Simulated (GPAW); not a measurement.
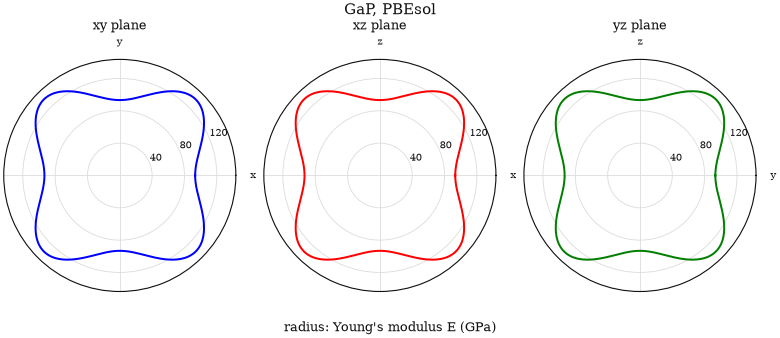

The figure shows the Young's modulus as a function of direction in the xy, xz and yz planes for GaP, space group F-43m (No. 216).

The given structure:
```
CELL_PARAMETERS angstrom
0.00000 2.74050 2.74050
2.74050 0.00000 2.74050
2.74050 2.74050 0.00000
ATOMIC_POSITIONS crystal
Ga 0.00000 0.00000 0.00000
P 0.75000 0.75000 0.75000
```

Computed with GPAW 26.7.0: PAW DFT in plane waves, on a grid or in atomic orbitals, no spin polarisation; elastic constants in Voigt order on the axes of the given cell. Level: PBEsol.

```csv
setting,value
k mesh,8×8×8
occupations,Fermi–Dirac
smearing width,0.05 eV
potentials,PAW data sets made by gpaw setup for the functional
wave cutoff,600 eV
read at,relaxed cell
program settings,"basis pw, grid held yes"
```

The cell shown is the relaxed one, at which the result was read.

This calculation gives: bulk modulus 87.4 GPa, shear modulus 50.5 GPa, least Young's modulus over all directions 93.2 GPa and largest 154.9 GPa.

Now the level changes from PBEsol to LDA, and the cell is that level's own (20.07 against 20.58 Å³/atom). Predict the effect.

The bulk modulus rises from 87.4 to 92.4 GPa (+5.7 %), the shear modulus rises from 50.5 to 53.1 GPa (+5.1 %), the least Young's modulus over all directions rises from 93.2 to 98.0 GPa (+5.2 %) and the largest rises from 154.9 to 163.2 GPa (+5.4 %).

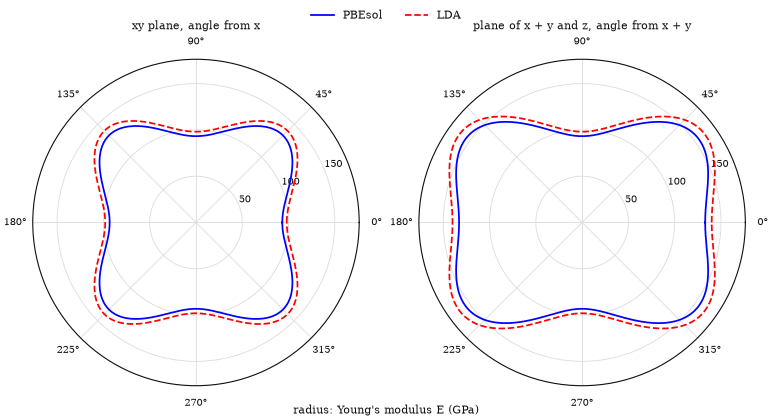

The two results together.

Wall time of the runs with 2 atoms in the input: LDA elastic-constant run, 2.7 min; PBEsol elastic-constant run, 2.9 min. They ran on one thread of Arm Neoverse V2. This isn't a like-for-like benchmark. The hosts were shared with other jobs, which can slow a run.
